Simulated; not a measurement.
System: KTaO₃, space group Pm-3m (No. 221).

Starting cell:
```yaml
crystal:
  lattice:
    - [3.98830, 0.00000, 0.00000]
    - [0.00000, 3.98830, 0.00000]
    - [0.00000, 0.00000, 3.98830]
  atoms:
    - { symbol: K, position: [0.50000, 0.50000, 0.50000] }
    - { symbol: Ta, position: [0.00000, 0.00000, 0.00000] }
    - { symbol: O, position: [0.50000, 0.00000, 0.00000] }
    - { symbol: O, position: [0.00000, 0.50000, 0.00000] }
    - { symbol: O, position: [0.00000, 0.00000, 0.50000] }
```

Method: homogeneous strain of a crystal along one Voigt pattern with engineering shear, fractional coordinates fixed, by plane-wave density functional theory with PAW datasets, free energies less that of the undisturbed cell; scalar-relativistic. Level: r2SCAN, no spin polarisation.

| setting | value |
| --- | --- |
| wave cutoff | 500 eV |
| k mesh | 6×6×6 |
| occupations | Gaussian |
| smearing width | 0.05 eV |
| k shift | (0, 0, 0) (mesh steps) |
| start | as given |
| strain pattern | (1, 0, 0, 0, 0, 0) (xx yy zz yz xz xy with engineering shear) |

Describe the result: the energy change and tensile stress summed over the strain pattern against strain. The strain takes the values −0.1000, −0.0750, −0.0500, −0.0250, 0.0000, 0.0250, 0.0500, 0.0750, 0.0875, 0.1000.

The energy rises on both sides of the starting structure, which is therefore the lowest of these points. The energy change is 268 meV/atom at strain −0.1000 and 129 meV/atom at 0.1000; the lowest computed point is at strain 0.0000 (0 meV/atom), in a single well. The tensile stress summed over the strain pattern rises from −80 GPa at strain −0.1000 to 27 GPa at 0.1000, and changes sign near 0.001. The slope of stress against strain at the start, which at zero pressure is the clamped-ion constant C11, is 464 GPa.

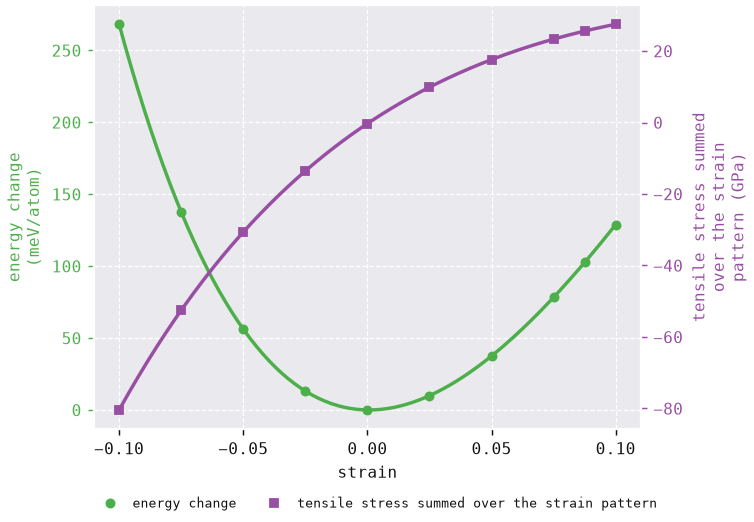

Keep in mind: reference crystal is not relaxed.

Time and hardware: 10 of the runs behind this (r2SCAN single point; inputs of 5 atoms) took 7.1 to 13 s of wall time each (median 11 s), on one thread of Arm Neoverse V1. Launch command: `dft run input.yaml --threads 1 --pin off --max-ram 2560MiB --backend cpu --events-out ev --progress --plain --runs-dir out`. The hosts were shared, so the times are rough. The program was a development build.
